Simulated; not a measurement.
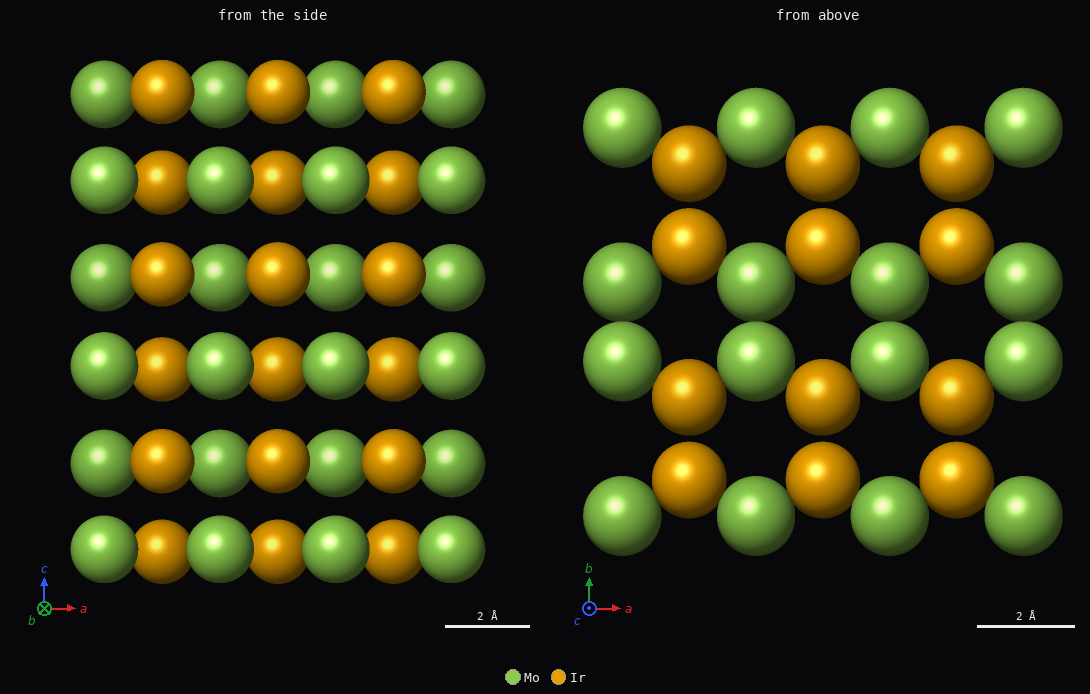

A spheres-only picture of a periodic slab, seen from the side and from above. The surface normal points up in side views; the vacuum is left out. 3×2 cells are drawn in the plane, with atoms at the edges repeated.

The cell holds 6 Mo, 6 Ir. The slab was cut from bulk MoIr (Pmma).

> With which atoms do the two faces end?

The top face ends in Ir and Mo, the bottom face in Ir and Mo. The two faces are alike.

> What is its extent along the surface normal?

About 11 Å from the lowest to the highest atom.

> Count the planes and say what each contains, starting at the top.

Six planes: MoIr / MoIr / MoIr / MoIr / MoIr / MoIr.

> Name the surface by its Miller indices.

(1 0 0).

All computed values are from DFT PBE, scalar-relativistic, plane waves, PAW. Settings: a cutoff energy of 420 eV, a 12×7×1 mesh of k-points, Gaussian smearing of 0.1 eV, no spin polarisation.

> What is the work function on either side?

4.78 eV on both faces.

Origin of the cell: a structure based on an entry of the Crystallography Open Database, from which, or from its relaxed cell, a slab was cut. The atoms were relaxed in a fixed cell with DFT PBE, scalar-relativistic, plane waves, PAW.

The PBE relaxation behind this (12 atoms in its input) took 4.7 min of wall time on 4 threads of Arm Neoverse V1, with a peak memory of 1.6 GiB. Command: `dft run input.yaml --threads 4 --pin off --max-ram 10240MiB --backend cpu --events-out ev --progress --plain --runs-dir out`. The host was shared, so the time is rough. The program was a development build.
